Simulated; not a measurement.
# LiMnO2: magnetic order and moments, part 3 of 3

Aim, for LiMnO2: compute exchange couplings, then find which magnetic order is lowest.

DFT PBE+U, scalar-relativistic, plane waves, PAW. Earlier steps stand in the parts before.

## Step 5: Relaxation, start: ferromagnetic

input.yaml

```yaml
crystal:
  lattice:
    - [2.7203706519, -1.404937245, 0.0]
    - [2.7203706519, 1.404937245, 0.0]
    - [-2.3676886048, 0.0, 4.8062556516]
  atoms:
    - { symbol: Li, position: [0.5, 0.5, 0.5] }
    - { symbol: Mn, position: [0.0, 0.0, 0.0], spin: 4.0 }
    - { symbol: O, position: [0.72637246, 0.72637246, 0.23376538] }
    - { symbol: O, position: [0.27362754, 0.27362754, 0.76623462] }
basis:
  ecutwfc: 420
kpoints:
  mp_grid: { grid: [12, 12, 6] }
hamiltonian:
  xc: pbe
  hubbard: { sites: [{ species: Mn, l: d, u_eff: 3.9 }] }
scf:
  occupations: { method: gaussian, width: 0.02 }
output:
  forces: true
  stress: true
  eigenvalues: true
  populations: true
magnetization:
  spin_polarized: true
relax:
  adjacent_minimum: "off"
  f_tol: 0.01
  max_steps: 60
  cell: { stress_tol: 0.05 }
```

Command:

```sh
$ dft run input.yaml --threads 1 --pin off --max-ram 2560MiB --backend cpu --events-out ev --progress --plain --runs-dir out
```

What it wrote:

```text
Warning: RAYON_NUM_THREADS=1 ignored (pool sized by the plan → 1); use --threads N
Li: projections on atomic orbitals take those of the free atom 1s2 2s1, of charge +0.00 (hamiltonian.pseudopotentials.projection_atoms); the dataset's partial waves leave at most 8.9e-11 of an orbital's norm unspanned inside its sphere
Mn: projections on atomic orbitals take those of the free atom [Ne] 3s2 3p6 3d5 4s2, of charge +0.00 (hamiltonian.pseudopotentials.projection_atoms); the dataset's partial waves leave at most 9.0e-7 of an orbital's norm unspanned inside its sphere
O: projections on atomic orbitals take those of the free atom [He] 2s2 2p4, of charge +0.00 (hamiltonian.pseudopotentials.projection_atoms); the dataset's partial waves leave at most 1.9e-8 of an orbital's norm unspanned inside its sphere
Engine: dft, x86_64-unknown-linux-gnu
Pseudopotentials: kind: paw
Pseudopotential: Li, paw, valence charge 3, recommended cutoff 420 eV (normal), Li.paw
Pseudopotential: Mn, paw, valence charge 15, recommended cutoff 420 eV (normal), Mn.paw
Pseudopotential: O, paw, valence charge 6, recommended cutoff 420 eV (normal), O.paw
Functional definition: PBE
  parameter kappa = 0.804
  parameter beta = 0.06672455060314922
  exchange = pbe_x(kappa = kappa, mu = beta*pi^2/3)
  correlation = pbe_c(beta = beta)
Crystal: 4 atoms, lattice volume = 36.739 Å³
Basis set: ecut = 420 eV, 715 PW (Γ), exchange–correlation on 48×48×72 points (8 copies of the dense FFT grid, shifted against one another)
Bands: 21, of which v1, the nominal top of the filled ones, is band 15 counted from 1 (14 counted from 0)
Symmetry: 4 space group operations
Space group: C2/m (ITA 12), of the structure as read, at distance tolerance 3.3e-5 Å
Magnetic group: BNS 12.58 (UNI 65), of the structure as read, at distance tolerance 3.3e-5 Å
k-points: 242 of 864
Non-local potential: Li, projectors of the file, l = 0: 3, l = 1: 2, l = 2: 1
Non-local potential: Mn, projectors of the file, l = 0: 3, l = 1: 2, l = 2: 3, l = 3: 1
Non-local potential: O, projectors of the file, l = 0: 2, l = 1: 2, l = 2: 1
PAW form: soft (Blöchl's): semilocal exchange-correlation on the pseudo side does not see the compensation charge
PAW one-centre angular grid: Li, 110 points (default); XC on 64 Gauss nodes
PAW one-centre angular grid: Mn, 590 points (default); XC on 64 Gauss nodes
PAW one-centre angular grid: O, 110 points (default); XC on 64 Gauss nodes
Initial density: superposition of atomic densities (chi_scale 0.1, normalization cell, long waves kept (reshape's long-wave potential 0.13 eV rms))
Starting moments: Σ|m| = 4 μB on 1 of 4 sites
Initial wavefunctions: pseudopotential atomic-orbital guess
Functional: x = pbe(κ = 0.804, μ = 0.2195149727645171), c = pbe(β = 0.06672455060314922)
SCF iter   1: F=—  HF=-5240.890301 eV  |F-HF|=—  |Δ(HF+E_count)|=         —  Δρ=1.30e-1 (↑1.30e-1 ↓8.96e-2)  dr2=1.58e1  dr2_m=3.79e-1  M=4.000 μB ∫|m|=4.130 μB  β_m=1.00  ethr=3.10e-3  ⟨swp⟩=4.6  Hψ=39109  notcnv=0
preconditioner: auto → Kerker (q_TF=auto, 2.638 Å⁻¹)  [metal: Δε(μ)=0.008 eV  Ē_g=12.498 eV  σ=0.020 eV  W_gap=0.21  n_scr=16 (ndim 8)  ℏωp=27.4 eV  f_vac=0.000  D(μ)=1.12/eV (n_scr^D=4)]
spin=Collinear: Kerker preconditioning applied to the charge; magnetization (m = ρ↑ − ρ↓) channel mixes plain (no charge-response kernel on spin).
SCF iter   2: F=—  HF=-5238.695250 eV  |F-HF|=—  |Δ(HF+E_count)|=    2.20e0  Δρ=4.58e-2 (↑4.58e-2 ↓2.18e-2)  dr2=8.56e-1  dr2_m=2.22e-1  M=4.000 μB ∫|m|=4.262 μB  β_m=1.00  ethr=3.10e-3  ⟨swp⟩=3.0  Hψ=25584  notcnv=0  defer=611
preconditioner: auto → none  [insulator: Δε(μ)=0.381 eV  Ē_g=13.060 eV  σ=0.020 eV  W_gap=1.00  n_scr=16 (ndim 8)  ℏωp=27.4 eV  f_vac=0.000  D(μ)=0.00/eV (n_scr^D=0)  ε∞_Penn≈5.4]
SCF iter   3: F=—  HF=-5238.731272 eV  |F-HF|=—  |Δ(HF+E_count)|=   3.60e-2  Δρ=1.78e-2 (↑1.78e-2 ↓1.15e-2)  dr2=1.40e-1  dr2_m=9.68e-3  M=4.000 μB ∫|m|=4.259 μB  β_m=1.00  ethr=2.85e-3  ⟨swp⟩=2.4  Hψ=15341  notcnv=0  defer=609
SCF iter   4: F=—  HF=-5238.878980 eV  |F-HF|=—  |Δ(HF+E_count)|=   1.48e-1  Δρ=9.60e-3 (↑9.60e-3 ↓6.24e-3)  dr2=2.59e-2  dr2_m=2.05e-3  M=4.000 μB ∫|m|=4.241 μB  β_m=0.30  ethr=4.66e-4  ⟨swp⟩=2.6  Hψ=16402  notcnv=0  defer=609
Mixer restart at iter 4: flushing history
spin-set hold released at iteration 4 (site moments contracting): the magnetisation degrees of freedom join the quasi-Newton model from the next iteration; the mixer history was flushed
SCF iter   5: F=—  HF=-5238.961218 eV  |F-HF|=—  |Δ(HF+E_count)|=   8.22e-2  Δρ=7.65e-3 (↑7.65e-3 ↓4.20e-3)  dr2=1.41e-2  dr2_m=2.33e-3  M=4.000 μB ∫|m|=4.222 μB  β_m=0.65  ethr=8.63e-5  ⟨swp⟩=2.6  Hψ=14958  notcnv=0  defer=609
SCF iter   6: F=—  HF=-5239.075442 eV  |F-HF|=—  |Δ(HF+E_count)|=   1.14e-1  Δρ=4.11e-3 (↑2.21e-3 ↓4.11e-3)  dr2=4.10e-3  dr2_m=2.43e-3  M=4.000 μB ∫|m|=4.151 μB  β_m=0.72  ethr=4.71e-5  ⟨swp⟩=3.1  Hψ=22013  notcnv=0  defer=607
SCF iter   7: F=—  HF=-5239.079448 eV  |F-HF|=—  |Δ(HF+E_count)|=   4.01e-3  Δρ=5.43e-3 (↑5.43e-3 ↓2.08e-3)  dr2=1.71e-2  dr2_m=1.40e-3  M=4.000 μB ∫|m|=4.136 μB  β_m=0.61  ethr=1.37e-5  ⟨swp⟩=2.2  Hψ=18974  notcnv=0  defer=610  recentre
SCF iter   8: F=—  HF=-5239.077869 eV  |F-HF|=—  |Δ(HF+E_count)|=   1.58e-3  Δρ=2.37e-3 (↑1.30e-3 ↓2.37e-3)  dr2=4.54e-3  dr2_m=2.24e-4  M=4.000 μB ∫|m|=4.127 μB  β_m=0.54  ethr=1.37e-5  ⟨swp⟩=2.8  Hψ=20310  notcnv=0  defer=612
SCF iter   9: F=—  HF=-5239.077237 eV  |F-HF|=—  |Δ(HF+E_count)|=   6.32e-4  Δρ=6.65e-4 (↑6.65e-4 ↓5.48e-4)  dr2=2.03e-5  dr2_m=1.19e-4  M=4.000 μB ∫|m|=4.123 μB  β_m=0.69  ethr=1.37e-5  ⟨swp⟩=2.6  Hψ=17171  notcnv=0  defer=614
SCF iter  10: F=—  HF=-5239.077318 eV  |F-HF|=—  |Δ(HF+E_count)|=   8.15e-5  Δρ=9.27e-5 (↑9.27e-5 ↓9.17e-5)  dr2=1.28e-6  dr2_m=2.56e-6  M=4.000 μB ∫|m|=4.118 μB  β_m=0.82  ethr=6.77e-8  ⟨swp⟩=2.0  Hψ=18752  notcnv=0  defer=614
SCF iter  11: F=—  HF=-5239.077320 eV  |F-HF|=—  |Δ(HF+E_count)|=   1.24e-6  Δρ=1.96e-5 (↑1.96e-5 ↓1.68e-5)  dr2=1.39e-7  dr2_m=9.53e-8  M=4.000 μB ∫|m|=4.117 μB  β_m=0.88  ethr=4.25e-9  ⟨swp⟩=2.1  Hψ=14235  notcnv=0  defer=614
iter 12 did not close the SCF: its close was put off until two iterations running show no level that it waits for move by more than its bar (scf_convergence_deferred on its scf_iter line)
SCF iter  12: F=-5239.077320 eV  HF=-5239.077320 eV  |F-HF|=4.84e-8  |Δ(HF+E_count)|=   5.05e-8  Δρ=8.37e-6 (↑8.37e-6 ↓7.37e-6)  dr2=6.00e-8  dr2_m=1.02e-8  M=4.000 μB ∫|m|=4.117 μB  β_m=0.79  ethr=3.33e-10  ⟨swp⟩=7.0  Hψ=49301  notcnv=0
iter 13 did not close the SCF: its close was put off until two iterations running show no level that it waits for move by more than its bar (scf_convergence_deferred on its scf_iter line)
SCF iter  13: F=-5239.077320 eV  HF=-5239.077320 eV  |F-HF|=1.28e-10  |Δ(HF+E_count)|=   2.09e-8  Δρ=1.61e-6 (↑1.61e-6 ↓1.01e-6)  dr2=3.40e-10  dr2_m=4.99e-10  M=4.000 μB ∫|m|=4.117 μB  β_m=0.81  ethr=2.00e-10  ⟨swp⟩=2.4  Hψ=30960  notcnv=0
SCF iter  14: F=-5239.077320 eV  HF=-5239.077320 eV  |F-HF|=6.37e-12  |Δ(HF+E_count)|=  1.70e-10  Δρ=2.75e-7 (↑2.75e-7 ↓2.02e-7)  dr2=7.74e-12  dr2_m=1.65e-11  M=4.000 μB ∫|m|=4.117 μB  ethr=1.13e-12  ⟨swp⟩=1.0  Hψ=28618  notcnv=0
SCF 1 converged in 14 iterations: F = -5239.077320 eV  dr2 = 7.74e-12
relax step   1: F+E_penalty+E_count = -5239.07731958 eV  Δ(F+E_penalty+E_count) = +0.000e0 eV  max|allowed force component| = 3.288e-1 eV/Å  Δτ_max = 0.0000 Å  P = +7.854 GPa  Ω = 36.739 Å³  (14 SCF iters, dr2 threshold 1.00e-7 eV, accepted)
[... from here on, the SCF cycles and remarks between the steps are left out ...]
relax step   2: F+E_penalty+E_count = -5239.10633858 eV  Δ(F+E_penalty+E_count) = -2.902e-2 eV  max|allowed force component| = 1.407e-1 eV/Å  Δτ_max = 0.0021 Å  P = +3.254 GPa  Ω = 37.782 Å³  energy of the carried Pulay correction = -4.352e-3 eV  (7 SCF iters, dr2 threshold 4.00e-7 eV, accepted)
relax step   3: F+E_penalty+E_count = -5239.11078986 eV  Δ(F+E_penalty+E_count) = -4.451e-3 eV  max|allowed force component| = 1.461e-2 eV/Å  Δτ_max = 0.0048 Å  P = +0.166 GPa  Ω = 38.608 Å³  energy of the carried Pulay correction = -7.710e-3 eV  (7 SCF iters, dr2 threshold 4.00e-7 eV, accepted)
relax step   4: F+E_penalty+E_count = -5239.11079953 eV  Δ(F+E_penalty+E_count) = -9.670e-6 eV  max|allowed force component| = 5.504e-3 eV/Å  Δτ_max = 0.0009 Å  P = -0.011 GPa  Ω = 38.633 Å³  energy of the carried Pulay correction = -7.812e-3 eV  (5 SCF iters, dr2 threshold 3.31e-7 eV, accepted)
relax step   5: F+E_penalty+E_count = -5239.11083705 eV  Δ(F+E_penalty+E_count) = -3.753e-5 eV  max|allowed force component| = 3.613e-3 eV/Å  Δτ_max = 0.0004 Å  P = -0.005 GPa  Ω = 38.627 Å³  energy of the carried Pulay correction = -7.788e-3 eV  (4 SCF iters, dr2 threshold 2.93e-8 eV, accepted)
relax step   6: F+E_penalty+E_count = -5239.12125483 eV  Δ(F+E_penalty+E_count) = -1.042e-2 eV  max|allowed force component| = 3.176e-3 eV/Å  Δτ_max = 0.0000 Å  P = +0.445 GPa  Ω = 38.627 Å³  stress off target by 5.14e-1 GPa  SCF on the basis re-selected at this cell (its energy is not comparable with the rows above)  (7 SCF iters)
relax step   7: F+E_penalty+E_count = -5239.12084767 eV  Δ(F+E_penalty+E_count) = +4.072e-4 eV  max|allowed force component| = 3.975e-3 eV/Å  Δτ_max = 0.0014 Å  P = +0.033 GPa  Ω = 38.791 Å³  energy of the carried Pulay correction = -6.878e-4 eV  (5 SCF iters, dr2 threshold 4.00e-7 eV, accepted)
relax step   8: F+E_penalty+E_count = -5239.12077192 eV  Δ(F+E_penalty+E_count) = +7.575e-5 eV  max|allowed force component| = 1.358e-2 eV/Å  Δτ_max = 0.0047 Å  P = +0.054 GPa  Ω = 38.806 Å³  energy of the carried Pulay correction = -7.549e-4 eV  (6 SCF iters, dr2 threshold 4.02e-8 eV, rejected (line search))
relax step   9: F+E_penalty+E_count = -5239.12080279 eV  Δ(F+E_penalty+E_count) = +4.487e-5 eV  max|allowed force component| = 3.039e-3 eV/Å  Δτ_max = 0.0010 Å  P = +0.014 GPa  Ω = 38.806 Å³  energy of the carried Pulay correction = -7.566e-4 eV  (8 SCF iters, accepted)
relax step  10: F+E_penalty+E_count = -5239.12066071 eV  Δ(F+E_penalty+E_count) = +1.421e-4 eV  max|allowed force component| = 1.208e-3 eV/Å  Δτ_max = 0.0039 Å  P = -0.026 GPa  Ω = 38.846 Å³  energy of the carried Pulay correction = -9.420e-4 eV  (6 SCF iters, dr2 threshold 2.31e-8 eV, accepted)
relax step  11: F+E_penalty+E_count = -5239.12165885 eV  Δ(F+E_penalty+E_count) = -9.981e-4 eV  max|allowed force component| = 1.268e-3 eV/Å  Δτ_max = 0.0000 Å  P = -0.007 GPa  Ω = 38.846 Å³  stress off target by 5.70e-2 GPa  SCF on the basis re-selected at this cell (its energy is not comparable with the rows above)  (6 SCF iters)
relax step  12: F+E_penalty+E_count = -5239.12159866 eV  Δ(F+E_penalty+E_count) = +6.019e-5 eV  max|allowed force component| = 1.080e-3 eV/Å  Δτ_max = 0.0010 Å  P = -0.000 GPa  Ω = 38.860 Å³  energy of the carried Pulay correction = -6.953e-5 eV  (6 SCF iters, dr2 threshold 8.11e-9 eV, accepted)
relax step  13: F+E_penalty+E_count = -5239.12163288 eV  Δ(F+E_penalty+E_count) = -3.422e-5 eV  max|allowed force component| = 1.102e-3 eV/Å  Δτ_max = 0.0000 Å  P = +0.001 GPa  Ω = 38.860 Å³  stress off target by 1.06e-2 GPa  SCF on the basis re-selected at this cell (its energy is not comparable with the rows above)  (5 SCF iters)
basis re-selected at this cell: Δ(F+E_penalty+E_count) = -3.422e-5 eV, ΔP = +0.001 GPa vs the last step (what re-selecting the basis moved, of the pressure what is left beyond the Pulay correction that the steps carried, after the strain that the cell walked since its last selection, with what the two solves' SCF thresholds leave and, on support functions, any second-order correction that the steps lacked; it is no measure of the basis error at this ecutwfc). This SCF's stress stands 1.06e-2 GPa from its target on what of the cell is left free (relax.cell.stress_tol is 5.00e-2 GPa) and its largest allowed force component is 1.10e-3 eV/Å (relax.f_tol is 1.00e-2 eV/Å): within both
SCF converged after 5 iterations
Magnetization: 4.0000 μB (17.0000 up, 13.0000 down)
Absolute magnetization: 4.1762 μB (∫|ρ↑−ρ↓|, with the PAW one-centre terms)
Spin contamination: 0.0640 ħ² per cell (⟨S²⟩ above its minimum at these occupations)
Per-site moments (μB) at R_I (Å): [(-0.0010806374146968762, 0.8734254482932535), (3.36721319865757, 0.8038955941545703), (0.019352485987869716, 0.8038955941545705), (0.019352485987869896, 0.8038955941545703)]
Free energy (F): -5239.121633 eV
Harris-Foulkes:  -5239.121633 eV  (|F-HF|=8.09e-11)
Internal energy: -5239.121633 eV  (E = F + TS)
E sigma→0 (E₀):  -5239.121633 eV
Fermi energy:    9.076540 eV
--- Per-component energies (eV) ---
  E_band       = -410.021457
  E_kinetic    = 669.822454
  E_local      = -3285.921042  (includes V_loc(G=0)·N_el)
  E_nonlocal   = 308.013744
  E_hartree    = 1316.359594
  E_xc         = -271.162544
  E_vxc        = -346.492834  (∫ρ·V_xc dr)
  E_hubbard    = 1.515481  (on-site DFT+U / exact-exchange correction)
  E_vhub       = -6.887182  (the Hubbard potential's part of the band-sum identity)
  E_paw        = -1637.289482  (= ΣΔE_a)
  E_vpaw       = -381.280668  (= ΣTr[D̂ρ^β])
  E_aug_tail   = 0.004904  (compensation charges beyond the density's cutoff)
  E_ewald      = -2340.464741
  E_smearing   = -0.000000  (= −TS)
  E_closure    = -0.000000  (closes the sum)
  Σ components = -5239.121633   (vs F -5239.121633, Δ=0.00e0)
--- Forces (eV/Å), atoms counted from 1 ---
  atom   1  Li    -0.00000000     0.00000000     0.00000000
  atom   2  Mn     0.00000000     0.00000000     0.00000000
  atom   3  O      0.00016313    -0.00000000     0.00110158
  atom   4  O     -0.00016313     0.00000000    -0.00110158
  max |Σ_I F_I| component: 0.00e0 eV/Å
--- Stress (GPa, compression-positive) ---
        0.002697       0.000000      -0.009539
        0.000000       0.000774      -0.000000
       -0.009535      -0.000000      -0.000907
  P = ⅓ Tr σ = 0.0009 GPa (0.009 kbar)
--- Band table (eV; the first three rows and the last of 484) ---
  k-point 0 ↑: bands = ["-73.2052", "-41.9659", "-41.9062", "-41.7831", "-35.6927", "-10.1016", "-8.7858", "1.3639", "2.3566", "3.4428", "4.1126", "4.2816", "6.0390", "6.9242", "6.9751", "7.0518", "8.3139", "10.6721", "12.9331", "15.0320", "20.6014"]
  k-point 1 ↑: bands = ["-73.2051", "-41.9659", "-41.9063", "-41.7831", "-35.6925", "-10.0680", "-8.8348", "1.4694", "2.3667", "3.4445", "4.1204", "4.2850", "5.9585", "6.8250", "6.9140", "6.9826", "8.3553", "10.6704", "13.2061", "15.1309", "20.4330"]
  k-point 2 ↑: bands = ["-73.2049", "-41.9659", "-41.9063", "-41.7831", "-35.6921", "-9.9920", "-8.9411", "1.6960", "2.3964", "3.4483", "4.1441", "4.2923", "5.7120", "6.5477", "6.8936", "6.9169", "8.4228", "10.6675", "13.7915", "15.2899", "20.2325"]
  k-point 241 ↓: bands = ["-68.9187", "-38.0084", "-37.9499", "-37.1836", "-35.6814", "-9.1617", "-8.6668", "3.4553", "4.0789", "4.7689", "4.8292", "6.0794", "6.4257", "11.3469", "12.3748", "12.6520", "12.9122", "12.9795", "17.2741", "18.1453", "20.0800"]
Occupation matrices written to <dir>
--- Relaxed structure (10 steps of the walk, 9 accepted, 3 SCFs on fresh bases) ---
  F+E_penalty+E_count = -5239.12163288 eV   max|allowed force component| = 1.102e-3 eV/Å   (the final SCF, on the basis selected at the relaxed cell)
  cell:  # Å, volume = 38.8604 Å³
    - [2.786675670398438, -1.4261264305809072, -0.015273926437574673]
    - [2.786675670398438, 1.4261264305809072, -0.015273926437574673]
    - [-2.4523829576969485, 0.0, 4.902590972598955]
  atoms:
    - { symbol: Li, position: [0.5, 0.5, 0.5000000000000001] }
    - { symbol: Mn, position: [1.8393596603181077e-20, 1.8393596603181077e-20, -3.524710330264366e-21] }
    - { symbol: O, position: [0.7272985681788595, 0.7272985681788595, 0.23189377225886745] }
    - { symbol: O, position: [0.2727014318211406, 0.2727014318211406, 0.7681062277411328] }
--- Löwdin populations: 4 sites ---
  site symbol       q [e]    m [muB]
     0     Li      2.2884     0.0063
     1     Mn     13.6100     3.8926
     2      O      6.9599     0.0401
     3      O      6.9599     0.0401
  spilling = 0.006061 (of n_electrons = 30.000000)
```

Wall time 2.8 min (1 thread of AMD EPYC 9R45 (Zen 5), shared host); peak memory 0.72 GiB.

Relaxation path:

| step | E - E(step 1) (eV/cell) | largest force component (eV/Å) | pressure (GPa) | volume (Å³) |
| --- | --- | --- | --- | --- |
| 1 | 0.0000 | 0.3288 | 7.85 | 36.74 |
| 2 | -0.0290 | 0.1407 | 3.25 | 37.78 |
| 3 | -0.0335 | 0.0146 | 0.17 | 38.61 |
| 4 | -0.0335 | 0.0055 | -0.01 | 38.63 |
| 5 | -0.0335 | 0.0036 | -0.01 | 38.63 |
| 6 | -0.0439 | 0.0032 | 0.44 | 38.63 |
| 7 | -0.0435 | 0.0040 | 0.03 | 38.79 |
| 8 | -0.0435 | 0.0136 | 0.05 | 38.81 |
| 9 | -0.0435 | 0.0030 | 0.01 | 38.81 |
| 10 | -0.0433 | 0.0012 | -0.03 | 38.85 |
| 11 | -0.0443 | 0.0013 | -0.01 | 38.85 |
| 12 | -0.0443 | 0.0011 | 0.00 | 38.86 |
| 13 | -0.0443 | 0.0011 | 0.00 | 38.86 |

Step 1 is the start. Steps 6, 11, 13 each repeat the geometry before them on a plane-wave basis chosen anew, so the energy can jump there without any move. Step 8 was tried and not accepted.

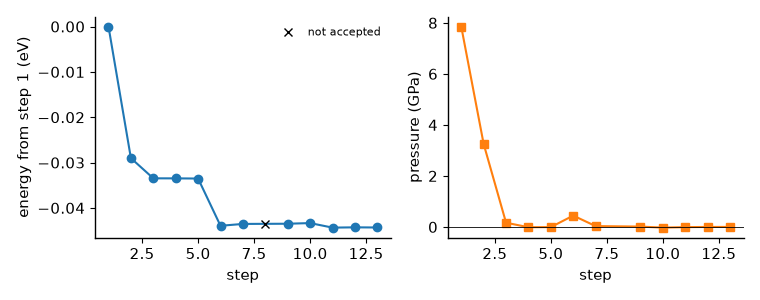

Energy and pressure along the relaxation.

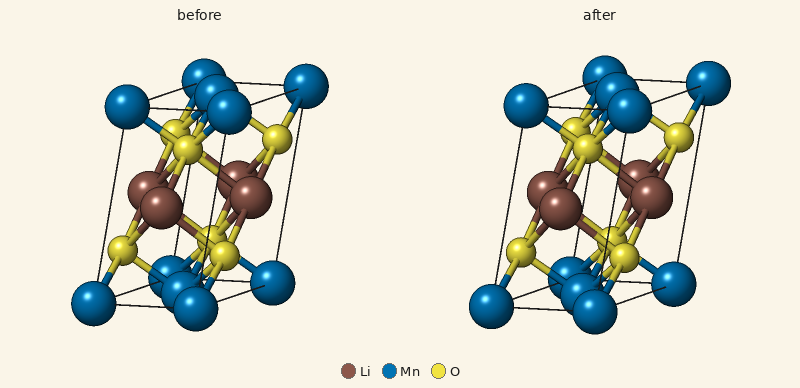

Before and after, at one scale.

Lengths and angles in the start's conventional setting:

|  | before | after | change |
| --- | --- | --- | --- |
| a (Å) | 5.441 | 5.573 | +2.4 % |
| b (Å) | 2.810 | 2.852 | +1.5 % |
| c (Å) | 5.358 | 5.482 | +2.3 % |
| β (°) | 116.23 | 116.89 | +0.6 % |
| volume (Å³/atom) | 9.18 | 9.72 | +5.8 % |
| shortest distance (Å) | 1.923 | 1.949 | +1.4 % |
| space group (0.01 Å) | C2/m | C2/m | same |

Forces and stress were held to the start's 4 operations: a distortion of lower symmetry was not tested.

Result: -1309.7804 eV/atom at zero smearing, volume 9.72 Å³/atom and a gap of 1.25 eV on the mesh. Site moments in spheres: Mn +3.37 μB; cell moment 4.00 μB.

## Step 6: The magnetic starts in order of energy after relaxing

Each order was relaxed in cell and atoms. Energies are extrapolated to zero smearing. Site moments are spin moments in atom-centred spheres that scale with the neighbour distance.

```
        start                    ends  energy above the lowest (meV/atom)  site moments (μB)  gap on the mesh (eV)  volume (Å³/atom)  CPU time
ferromagnetic           ferromagnetic                                0.00           Mn +3.37                  1.25              9.72   2.8 min
      no spin  non-magnetic (imposed)                                 594               none                  1.44              8.61   1.7 min
```

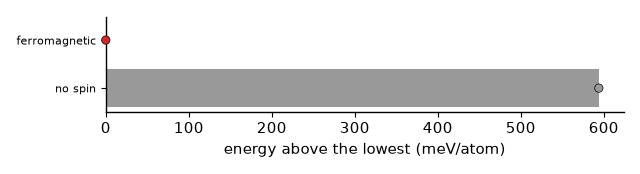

Energy of the state reached from each start; grey ends non-magnetic, red ferromagnetic, blue antiferromagnetic, green ferrimagnetic.

## Step 7: Results

This closing draws on all 3 parts.

```
                        quantity                                            value
              strongest coupling                              -11.3 meV at 2.81 Å
ordering temperature, mean field                                            180 K
     lowest state after relaxing  ferromagnetic; moments Mn +3.37 μB; gap 1.25 eV
```

The strongest coupling listed is -11.3 meV, between Mn and Mn at 2.81 Å, and favours antiparallel moments. For classical moments the ordering temperature is 180 K in mean field. It belongs to the order with wave vector (0.00, -0.50, -0.50) in units of the cell's reciprocal vectors, which these couplings favour: the state that was run is not the lowest. Lowest after relaxing: the ferromagnetic state (site moments Mn +3.37 μB); the best non-magnetic state lies 594 meV/atom higher. Only the few starts in the table were relaxed. The magnetic cell is +12.8 % in volume against the non-magnetic one. The listed cell is far from this method's equilibrium (7.9 GPa, forces up to 0.35 eV/Å), so its values are not those of the relaxed crystal. The states are those that the runs reached from these starts; a lower one can exist. The magnetic state reached may not be the lowest one.
